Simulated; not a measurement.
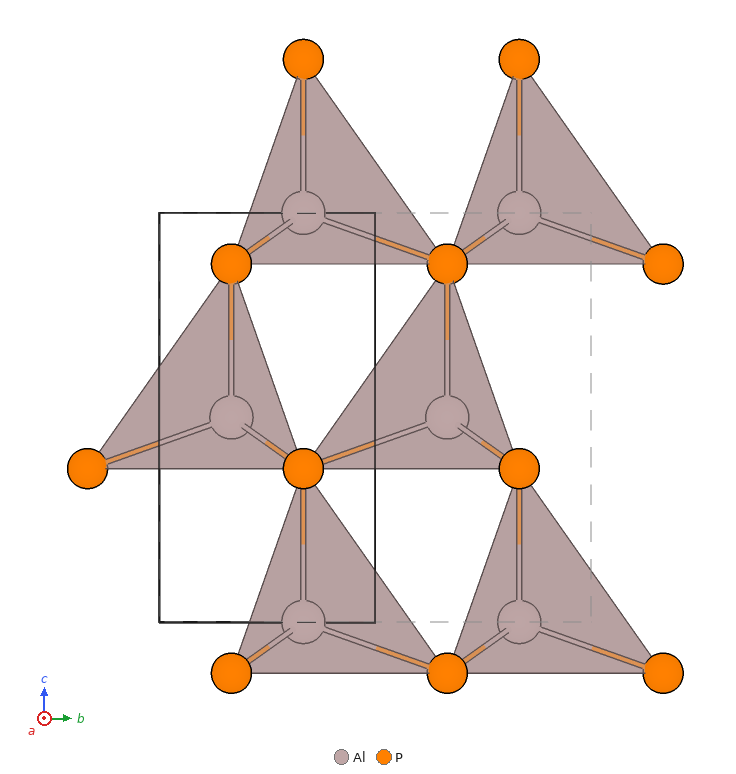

This polyhedral model is shown along the a axis. The structure is repeated 2×2×1 times; solid lines mark one conventional unit cell. A few atoms beyond the faces are included.

Unit-cell dimensions: a = 3.862 Å, b = 3.862 Å, c = 6.340 Å, α = 90.00°, β = 90.00°, γ = 120.00°.

The composition is AlP.

Q: What does the coordination shell of Al look like?

A: Four P in a tetrahedral arrangement at about 2.4 Å.

Q: How is P coordinated?

A: Each P has four Al in a tetrahedral arrangement at about 2.4 Å.

Q: How far does the bonding extend?

A: The bonds build a three-dimensional framework.

Q: What polyhedra appear, and what do they share?

A: The polyhedra are AlP4 tetrahedra; they share corners.

The structure was taken from a structure listed in the Materials Project. This is the structure after a relaxation with DFT PBEsol, scalar-relativistic, plane waves, PAW.

Time and hardware: a run of the PBEsol cell relaxation behind this (4 atoms in its input) took 9.2 s of wall time on 4 threads of Intel Xeon Platinum 8259CL (Skylake/Cascade Lake), with a peak memory of 0.48 GiB. The host was shared, so the time is rough. The program was a development build.
